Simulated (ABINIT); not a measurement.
## Geometry relaxation, with input and output: SiC (part 1 of 3)

System: SiC (P6₃mc, 4 atoms in the cell).
Method: Kohn-Sham DFT of a periodic cell, WC, JTH PAW PBE v2.0, no spin polarisation (ABINIT 10.8.3).

The structure derives from an entry of the Crystallography Open Database.

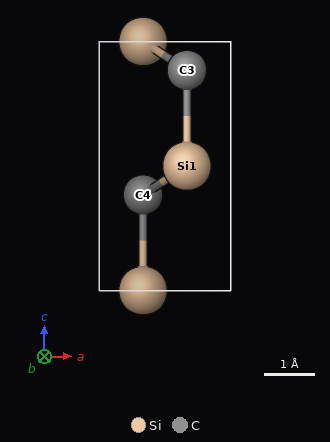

The input geometry (ball-and-stick view of the cell of the calculation, along the b axis; atoms are numbered from 1 in the order of the input). An atom can appear more than once, as a periodic image. Near neighbours in the periodic cell (some may lie outside the picture): Si has 4 C at 1.87 to 1.94 Å; C has 4 Si at 1.87 to 1.94 Å.

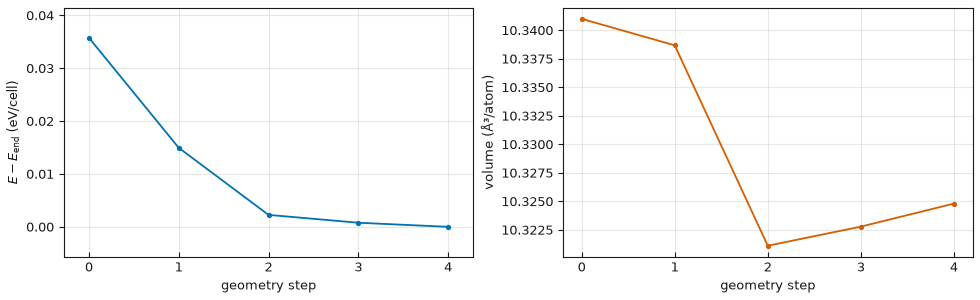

Progress of the relaxation, step by step (steps are counted from 0).

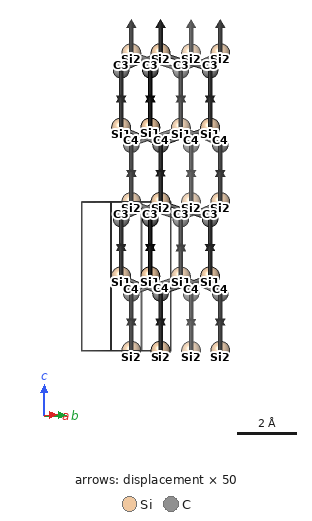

The starting structure with the displacements as black arrows, magnified 50 times (ball-and-stick view of the cell of the calculation, repeated 2 × 2 × 2, seen at an oblique angle). The largest moves relative to the cell, 0.023 Å, are those of Si1, Si2, C3 and C4. By element the largest moves are C 0.023 Å, Si 0.023 Å. Cell: a = b 3.076 → 3.074 Å (−0.1 %), c 5.048 → 5.046 Å (0.0 %). Volume −0.2 %. Distances before and after: Si1–C3 1.943 → 1.896 Å, Si1–C4 1.868 → 1.882 Å. The space group stays P6_3mc (No. 186). Over 4 geometry steps the energy falls by 35.8 meV per cell of the calculation. Largest force component: 0.74 eV/Å at the start, 0.0011 eV/Å at the end. (Atoms are counted from 1 in the order of the input.)

These pictures come from the run below.

The input:
```
# Pseudopotentials
pp_dirpath "./"
pseudos "Si.GGA_PBE-JTH.xml, C.GGA_PBE-JTH.xml"

# Structure
acell 3.076 3.076 5.048 Angstrom
rprim
     1.0000000000     0.0000000000     0.0000000000
    -0.5000000000     0.8660254038     0.0000000000
     0.0000000000     0.0000000000     1.0000000000
ntypat 2
znucl 14 6
natom 4
typat 1 1 2 2
xred
     0.6666666667     0.3333333333     0.5000000000
     0.3333333333     0.6666666667     0.0000000000
     0.6666666667     0.3333333333     0.8850000000
     0.3333333333     0.6666666667     0.3850000000
chkprim 0
chksymtnons 0
tolsym 1.0e-6

# Plane-wave basis
ecut 23.0
pawecutdg 45.0
pawxcdev 0
pawovlp -1

# k points
kptopt 1
ngkpt 10 10 5
nshiftk 1
shiftk 0.0 0.0 0.0

# Exchange and correlation
ixc 23

# Bands and occupations
nband 12
occopt 3
tsmear 0.05 eV

# SCF cycle
nstep 100
tolvrs 1.0e-9

# Output
iomode 3
prtwf 0
prtden 0
prteig 0
prtebands 0

# Relaxation
ionmov 2
ntime 60
tolmxf 5.0e-5
optcell 2
dilatmx 1.08
ecutsm 0.5
```

Command:
```bash
abinit run.abi > log 2>&1
```

What the program printed:
```
.Version 10.8.3 of ABINIT
 Symmetries : space group P6_3 m c (#186); Bravais hP (primitive hexag.)
================================================================================
 Values of the parameters that define the memory need of the present run
     intxc =       0    ionmov =       2      iscf =      17    lmnmax =       8
     lnmax =       4     mgfft =      48  mpssoang =       2    mqgrid =    3112
     natom =       4  nloc_mem =       2    nspden =       1   nspinor =       1
    nsppol =       1      nsym =      12    n1xccc =       1    ntypat =       2
    occopt =       3   xclevel =       2
       mpw =        1870          nfft =       43200          nkpt =          42
 PAW method is used; the additional fine FFT grid is defined by:
   mgfftf=        64    nfftf =    102400
================================================================================
================================================================================

--------------------------------------------------------------------------------
------------- Echo of variables that govern the present computation ------------
--------------------------------------------------------------------------------
 -outvars: echo values of preprocessed input variables --------
            acell      5.8127975633E+00  5.8127975633E+00  9.5393374836E+00 Bohr
              amu      2.80855000E+01  1.20110000E+01
          chkprim           0
      chksymtnons           0
          dilatmx      1.08000000E+00
             ecut      2.30000000E+01 Hartree
           ecutsm      5.00000000E-01 Hartree
           ionmov           2
              ixc          23
         kptrlatt       10    0    0      0   10    0      0    0    5
          kptrlen      4.76966874E+01
            natom           4
            nband          12
            ngfft          30      30      48
          ngfftdg          40      40      64
             nkpt          42
            nstep         100
             nsym          12
            ntime          60
           ntypat           2
           occopt           3
          optcell           2
        pawecutdg      4.50000000E+01 Hartree
          pawovlp     -1.0000000000E+00
         pawxcdev           0
           prtden           0
        prtebands           0
           prteig           0
            prtwf           0
            rprim      1.0000000000E+00  0.0000000000E+00  0.0000000000E+00
                      -5.0000000000E-01  8.6602540380E-01  0.0000000000E+00
                       0.0000000000E+00  0.0000000000E+00  1.0000000000E+00
          spgroup         186
           tolsym      1.00000000E-06
           tolvrs      1.00000000E-09
           tsmear      1.83746611E-03 Hartree
            typat      1  1  2  2
           useylm           1
           xangst      1.5380000000E+00  8.8796471403E-01  2.5240000000E+00
                      -2.8748683756E-17  1.7759294281E+00  0.0000000000E+00
                       1.5380000000E+00  8.8796471403E-01  4.4674800000E+00
                      -2.8748683756E-17  1.7759294281E+00  1.9434800000E+00
            xcart      2.9063987816E+00  1.6780101190E+00  4.7696687418E+00
                      -5.4327138779E-17  3.3560202380E+00  0.0000000000E+00
                       2.9063987816E+00  1.6780101190E+00  8.4423136730E+00
                      -5.4327138779E-17  3.3560202380E+00  3.6726449312E+00
             xred      6.6666666667E-01  3.3333333333E-01  5.0000000000E-01
                       3.3333333333E-01  6.6666666667E-01  0.0000000000E+00
                       6.6666666667E-01  3.3333333333E-01  8.8500000000E-01
                       3.3333333333E-01  6.6666666667E-01  3.8500000000E-01
            znucl       14.00000    6.00000

================================================================================

 chkinp: Checking input parameters for consistency.

================================================================================
== DATASET  1 ==================================================================

--- !DatasetInfo
iteration_state: {dtset: 1, }
dimensions: {natom: 4, nkpt: 42, mband: 12, nsppol: 1, nspinor: 1, nspden: 1, mpw: 1870, }
cutoff_energies: {ecut:  23.0, pawecutdg:  45.0, }
electrons: {nelect:   1.60000000E+01, charge:   0.00000000E+00, occopt:   3.00000000E+00, tsmear:   1.83746611E-03, }
meta: {optdriver: 0, ionmov: 2, optcell: 2, iscf: 17, paral_kgb: 0, }
...

 Exchange-correlation functional for the present dataset will be:
  GGA: Wu Cohen functional - ixc=23
  Z. Wu and R. E. Cohen, PRB 73, 235116 (2006)

 Real(R)+Recip(G) space primitive vectors, cartesian coordinates (Bohr,Bohr^-1):
 R(1)=  5.8127976  0.0000000  0.0000000  G(1)=  0.1720342  0.0993240  0.0000000
 R(2)= -2.9063988  5.0340304  0.0000000  G(2)=  0.0000000  0.1986480  0.0000000
 R(3)=  0.0000000  0.0000000  9.5393375  G(3)=  0.0000000  0.0000000  0.1048291
 Unit cell volume ucvol=  2.7913818E+02 bohr^3
 Angles (23,13,12)=  9.00000000E+01  9.00000000E+01  1.20000000E+02 degrees

 Coarse grid specifications (used for wave-functions):

 getcut: wavevector=  0.0000  0.0000  0.0000  ngfft=  30  30  48
         ecut(hartree)=     26.827   => boxcut(ratio)=   2.15809

 Fine grid specifications (used for densities):

 getcut: wavevector=  0.0000  0.0000  0.0000  ngfft=  40  40  64
         ecut(hartree)=     52.488   => boxcut(ratio)=   2.05715

--- Pseudopotential description ------------------------------------------------
- pspini: atom type   1  psp file is ./Si.GGA_PBE-JTH.xml
 Pseudopotential format is: paw10
 basis_size (lnmax)=  4 (lmn_size=  8), orbitals=   0   0   1   1
 Spheres core radius: rc_sph= 1.90944987
 Shapefunction is BESSEL type: shapef(r,l)=aa(1,l)*jl(q(1,l)*r)+aa(2,l)*jl(q(2,l)*r)
 Radius for shape functions =  1.60149249
 Compensation charge density is not taken into account in XC energy/potential

- pspini: atom type   2  psp file is ./C.GGA_PBE-JTH.xml
 Pseudopotential format is: paw10
 basis_size (lnmax)=  4 (lmn_size=  8), orbitals=   0   0   1   1
 Spheres core radius: rc_sph= 1.50736703
 Shapefunction is SIN type: shapef(r)=[sin(pi*r/rshp)/(pi*r/rshp)]**2
 Radius for shape functions =  1.30052589
 Compensation charge density is not taken into account in XC energy/potential

   2.91409616E+02                                ecore*ucvol(ha*bohr**3)
--------------------------------------------------------------------------------

================================================================================

=== [ionmov= 2] Broyden-Fletcher-Goldfarb-Shanno method (forces)
================================================================================

--- Iteration: ( 1/60) Internal Cycle: (1/1)
--------------------------------------------------------------------------------

---SELF-CONSISTENT-FIELD CONVERGENCE--------------------------------------------

--- !BeginCycle
iteration_state: {dtset: 1, itime: 1, icycle: 1, }
solver: {iscf: 17, nstep: 100, nline: 4, wfoptalg: 10, }
tolerances: {tolvrs: 1.00E-09, }
...

     iter   Etot(hartree)      deltaE(h)  residm     nres2
 ETOT  1  -19.574065184689    -1.957E+01 6.964E-02 4.961E+01
 ETOT  2  -19.481821874327     9.224E-02 1.259E-02 4.901E+00
 ETOT  3  -19.476427188975     5.395E-03 5.470E-03 6.301E-01
 ETOT  4  -19.476052700955     3.745E-04 7.825E-04 4.518E-03
 ETOT  5  -19.476090756360    -3.806E-05 6.139E-04 9.861E-04
 ETOT  6  -19.476097857478    -7.101E-06 1.580E-04 4.020E-05
 ETOT  7  -19.476099149943    -1.292E-06 1.445E-04 3.713E-06
 ETOT  8  -19.476099424141    -2.742E-07 6.366E-05 8.728E-07
 ETOT  9  -19.476099493334    -6.919E-08 4.430E-05 2.130E-08
 ETOT 10  -19.476099510950    -1.762E-08 2.678E-05 3.213E-08
 ETOT 11  -19.476099515436    -4.486E-09 4.649E-05 2.569E-09
 ETOT 12  -19.476099516642    -1.205E-09 2.688E-05 2.255E-09
 ETOT 13  -19.476099516963    -3.214E-10 4.542E-05 1.274E-09
 ETOT 14  -19.476099517050    -8.731E-11 2.526E-05 2.125E-10

 At SCF step   14       nres2   =  2.12E-10 < tolvrs=  1.00E-09 =>converged.

 Cartesian components of stress tensor (hartree/bohr^3)
  sigma(1 1)= -4.87210979E-05  sigma(3 2)=  0.00000000E+00
  sigma(2 2)= -4.87210981E-05  sigma(3 1)=  0.00000000E+00
  sigma(3 3)=  1.04696127E-04  sigma(2 1)=  0.00000000E+00

--- !ResultsGS
iteration_state: {dtset: 1, itime: 1, icycle: 1, }
comment   : Summary of ground state results
lattice_vectors:
- [  5.8127976,   0.0000000,   0.0000000, ]
- [ -2.9063988,   5.0340304,   0.0000000, ]
- [  0.0000000,   0.0000000,   9.5393375, ]
lattice_lengths: [   5.81280,    5.81280,    9.53934, ]
lattice_angles: [ 90.000,  90.000, 120.000, ] # degrees, (23, 13, 12)
lattice_volume:   2.7913818E+02
convergence: {deltae: -8.731E-11, res2:  2.125E-10, residm:  2.526E-05, diffor: null, }
etotal    :  -1.94760995E+01
entropy   :   0.00000000E+00
fermie    :   3.34754619E-01
cartesian_stress_tensor: # hartree/bohr^3
- [ -4.87210979E-05,   0.00000000E+00,   0.00000000E+00, ]
- [  0.00000000E+00,  -4.87210981E-05,   0.00000000E+00, ]
- [  0.00000000E+00,   0.00000000E+00,   1.04696127E-04, ]
pressure_GPa:  -7.1139E-02
xred      :
- [  6.6667E-01,   3.3333E-01,   5.0000E-01, Si]
- [  3.3333E-01,   6.6667E-01,   0.0000E+00, Si]
- [  6.6667E-01,   3.3333E-01,   8.8500E-01,  C]
- [  3.3333E-01,   6.6667E-01,   3.8500E-01,  C]
cartesian_forces: # hartree/bohr
- [ -0.00000000E+00,  -0.00000000E+00,   1.44585211E-02, ]
- [ -0.00000000E+00,  -0.00000000E+00,   1.44585211E-02, ]
- [ -0.00000000E+00,  -0.00000000E+00,  -1.44585211E-02, ]
- [ -0.00000000E+00,  -0.00000000E+00,  -1.44585211E-02, ]
force_length_stats: {min:   1.44585211E-02, max:   1.44585211E-02, mean:   1.44585211E-02, }
...

 Integrated electronic density in atomic spheres:
 ------------------------------------------------
 Atom  Sphere_radius  Integrated_density
    1        1.90945          1.67319570
    2        1.90945          1.67319570
    3        1.50737          2.57771304
    4        1.50737          2.57771304

---OUTPUT-----------------------------------------------------------------------
```

Cost: the WC cell relaxation behind this (4 atoms in its input) took 2 min of wall time on one thread of Arm Neoverse V2. The host was shared with other jobs, which can slow a run.
